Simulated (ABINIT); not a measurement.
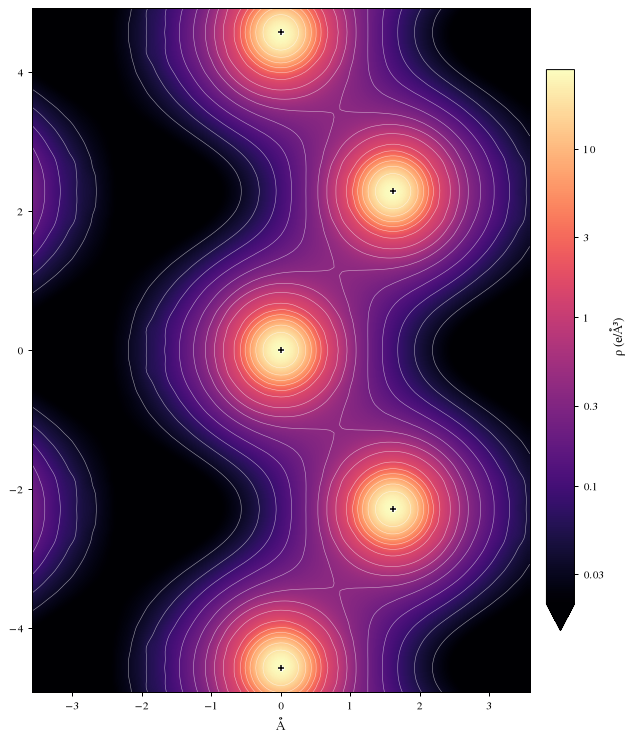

The valence charge density (pseudo) on a plane through atoms (crosses mark nuclei in the plane).

The calculation used Kohn-Sham DFT of a periodic cell, PBEsol, JTH PAW PBE v2.0 in ABINIT.

Candidates:
A. TiSe$_{2}$, a = 3.54 Å, b = 3.54 Å, c = 6.00 Å, α = 90.00°, β = 90.00°, γ = 120.00°. Space group P-3m1; computed pressure about −2 GPa in this cell.
B. Sn, a = 6.47 Å, b = 6.47 Å, c = 6.47 Å, α = 90.00°, β = 90.00°, γ = 90.00°. Space group Fd-3m.

Which candidate gave the map?

Candidate B: Sn on the (011) plane of the conventional cell, which holds Sn. Sn–Sn (2.80 Å): the density is about 0.37 e/Å³ at the midpoint.

Run times: of two timed runs behind this (PBEsol single point; inputs of 2 to 3 atoms), the shorter needed 16 s of wall time and the longer 77 s, on one thread of Arm Neoverse V1. The hosts were shared, so the times are rough.
